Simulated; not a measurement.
```yaml
crystal:
  lattice:
    - [4.70888, 0.00000, 0.00000]
    - [0.00000, 4.70888, 0.00000]
    - [0.00000, 0.00000, 4.70888]
  atoms:
    - { symbol: Zr, position: [0.00000, 0.00000, 0.00000] }
    - { symbol: Zr, position: [0.50000, 0.50000, 0.00000] }
    - { symbol: Zr, position: [0.50000, 0.00000, 0.50000] }
    - { symbol: Zr, position: [0.00000, 0.50000, 0.50000] }
    - { symbol: C, position: [0.50000, 0.00000, 0.00000] }
    - { symbol: C, position: [0.00000, 0.50000, 0.00000] }
    - { symbol: C, position: [0.00000, 0.00000, 0.50000] }
    - { symbol: C, position: [0.50000, 0.50000, 0.50000] }
```

Space group Fm-3m.

Computed with DFT PBE, scalar-relativistic, plane waves, PAW.

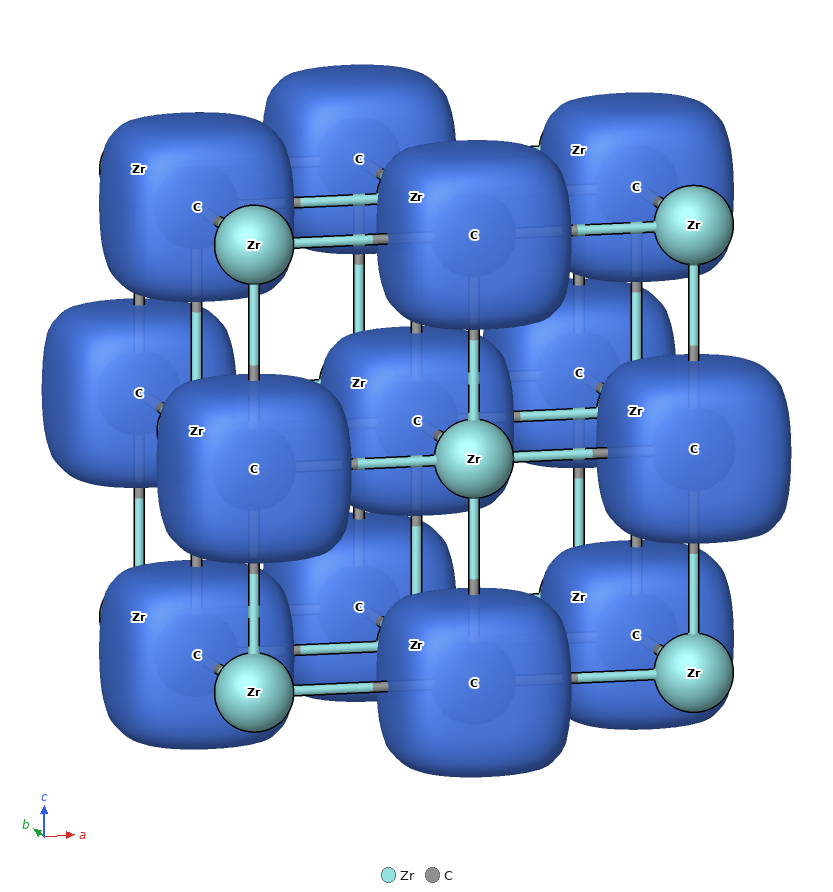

ZrC. Isosurface of the electron localisation function at 0.6 (blue), seen slightly off an axis. Only the valence region is drawn (cores and ρ < 0.01 e/Å³ removed). Sticks mark near contacts.

Core electrons are frozen (PAW), and the valence fields are smoothed inside the atomic spheres.

What do the ELF domains correspond to?

The ELF exceeds this value in four regions wrapped around C (the valence shell of each), counted in one cell of 8 atoms. Regions shared between cells count once.

Values along some short contacts:
Zr–C (2.35 Å): the ELF peaks at about 0.80 in the valence shell of C, 0.7 Å from its nucleus, and is about 0.25 at the midpoint; no localised pair shows between them.

Metal or insulator at this level of theory?

It is metallic or semimetallic at this level of theory: no gap opens.

Cost: a run of the PBE cell relaxation behind this (2 atoms in its input) took 7.3 s of wall time on 2 threads of Arm Neoverse V2, with a peak memory of 0.35 GiB. The command was `dft run input.yaml --threads 2 --pin off --max-ram 5120MiB --backend cpu --events-out ev --progress --plain --runs-dir out`. The host was shared, so the time is rough. The program was a development build.
